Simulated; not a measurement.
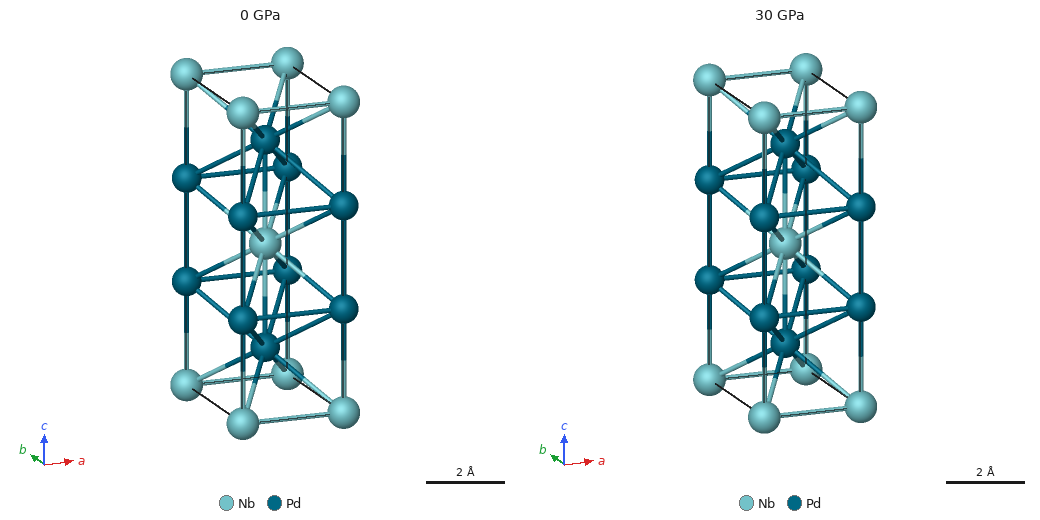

NbPd₂, space group Immm (No. 71), relaxed (cell and atoms) under a series of hydrostatic pressures; the conventional cell is drawn at the lowest and the highest, to one scale (sticks follow a distance rule). The start was a structure listed in the Materials Project. It needn't be the stable form of this composition.

Alike in all runs: unnamed code; functional PBEsol; potentials built-in PAW; cutoff 420 eV; k mesh 11 × 11 × 11 on the run's cell of 3 atoms; occupations fermi-dirac, width 0.05 eV; no spin polarisation; no spin-orbit coupling.

```tsv
pressure (GPa)	volume (Å³/atom)	a (Å)	b (Å)	c (Å)
0.0	15.258	2.804	3.913	8.344
2.0	15.122	2.793	3.906	8.318
5.0	14.930	2.778	3.894	8.282
10.0	?	?	?	?
20.0	14.142	2.716	3.843	8.129
30.0	13.724	2.684	3.813	8.046
```

Question: Fit a third-order Birch-Murnaghan equation to the rows given and use it to fill in the volume that is left out.

Answer: The fit gives V0 = 15.26 Å³/atom, B0 = 220 GPa and B0′ = 4.8, which puts the volume at 10.0 GPa at 14.64 Å³/atom. The run gave volume 14.640 Å³/atom; a 2.755 Å; b 3.876 Å; c 8.226 Å.

Question: Which axis yields most up to 30 GPa?

Answer: The a axis: a −4.3 %, b −2.6 %, c −3.6 %, against −10.1 % in volume.

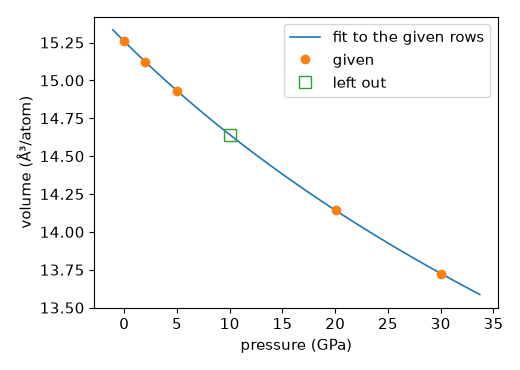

Volume against pressure, with the fit. The structure was kept in its own symmetry, so a change to another phase within this range wouldn't be seen.

Caveat: the plane-wave basis is chosen anew once the cell has moved, so the energies of steps on either side of that aren't comparable.

Timing: 6 timed runs behind this (PBEsol cell relaxation; inputs of 3 atoms) needed 44 to 60 s of wall time each (median 48 s), on 2 threads of Intel Xeon Platinum 8259CL (Skylake/Cascade Lake). Launch command: `dft run input.yaml --threads 2 --pin off --max-ram 5632MiB --backend cpu --events-out ev --progress --plain --runs-dir out`. The hosts were shared, and the program was a development build.
